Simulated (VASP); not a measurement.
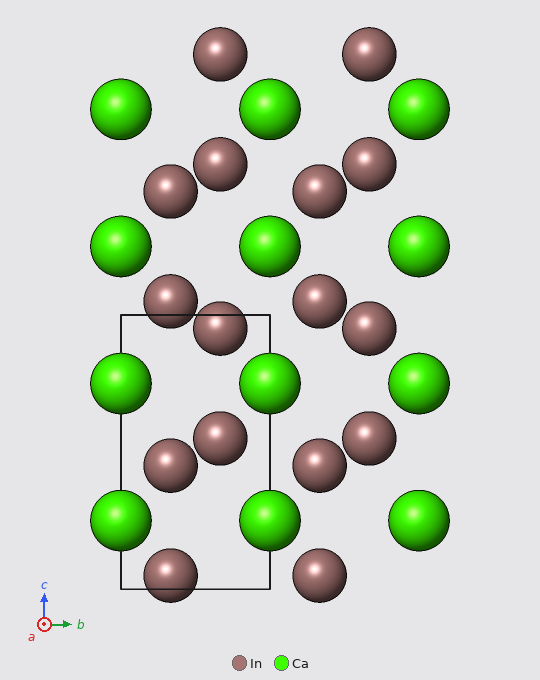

The picture looks along a close-packed row of the hexagonal mesh; c points upwards. Every atom sits on one of the three columns of the mesh; call them A, B, C in the order in which they first turn up. The sequence starts with the first layer at or above the cell's origin.

CaIn₂. Coordinates: a cell listed in the Materials Project, as set up for an electronic-structure calculation.

Give the sequence of layers in one repeat, with element and column.

In(A) – Ca(B) – In(A) – In(C) – Ca(B) – In(C) (six layers in 7.81 Å).

Cost: the PBE single point behind this (6 atoms in its input) took 1.8 min on one MPI rank of Intel Xeon Platinum 8488C (Sapphire Rapids). Command: `mpirun -np 1 vasp_std > vasp.out`. The host was shared, so the time is rough.
